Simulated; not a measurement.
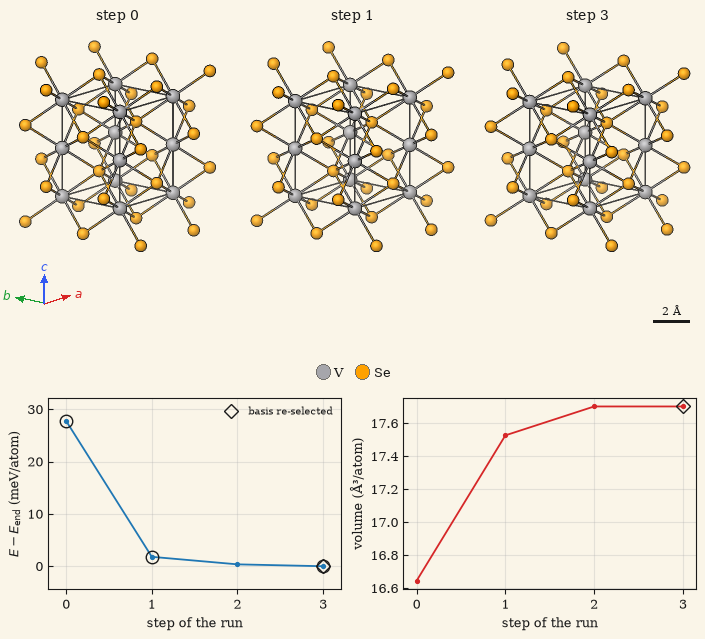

Frames of a relaxation of solid VSe (set up in P6_3/mmc) (coarse preliminary run), marked on the history of the run. The picture is a ball-and-stick view of the cell of the calculation, seen from a free direction.

Method: DFT PBE, scalar-relativistic, plane waves, PAW.

Input file:
```yaml
crystal:
  lattice:
    - [3.5819986, 0.0, 0.0]
    - [-1.7909993, 3.10210178, 0.0]
    - [0.0, 0.0, 5.9920001]
  atoms:
    - { symbol: V, position: [0.0, 0.0, 0.0], spin: 2.0 }
    - { symbol: V, position: [0.0, 0.0, 0.5], spin: 2.0 }
    - { symbol: Se, position: [0.33333333, 0.66666667, 0.25] }
    - { symbol: Se, position: [0.66666667, 0.33333333, 0.75] }
basis:
  ecutwfc: 420
kpoints:
  mp_grid: { grid: [6, 6, 4] }
hamiltonian:
  xc: pbe
scf:
  occupations: { method: gaussian, width: 0.1 }
  lower_state_search: "off"
output:
  forces: true
  stress: true
  eigenvalues: true
  populations: true
magnetization:
  spin_polarized: true
relax:
  adjacent_minimum: "off"
  f_tol: 0.04
  max_steps: 70
  cell: { stress_tol: 0.4 }
```

Run as
```bash
dft run input.yaml --threads 1 --pin off --max-ram 2560MiB --backend cpu --events-out ev --progress --plain --runs-dir out
```

Q: Describe the path.

A: No atom moves by more than 0.005 Å relative to the cell. Cell: a = b 3.582 → 3.748 Å (+4.6 %), c 5.992 → 5.822 Å (−2.8 %). Volume +6.3 %. Near-neighbour distances that change, for instance: V1–V2 2.996 → 2.911 Å, V1–Se3 2.554 → 2.608 Å. Among the angles between lasting bonds that change: V1–Se3–V2 71.8° → 67.9°, V1–Se3–V1 89.1° → 91.9°, Se3–V1–Se4 90.9° → 88.1°. The space group stays P6_3/mmc (No. 194). Over 2 accepted moves (3 points after the start) the energy falls by 27.8 meV per atom. All forces vanish by symmetry, so only the cell relaxes. The pressure goes from 5.51 to 0.34 GPa. The SCF was repeated once at an unchanged geometry on a basis and grid sized afresh for the cell, which shifted the energy by 0.4 meV per atom at most. From step 0 to 1: volume +5.3 %, energy −26.0 meV per atom. From step 1 to 3: volume +1.0 %, energy −1.8 meV per atom.

The PBE cell relaxation behind this (4 atoms in its input) took 31 s of wall time on one thread of Intel Xeon at 2.7 GHz, with a peak memory of 0.44 GiB. The host was shared, and the program was a development build.
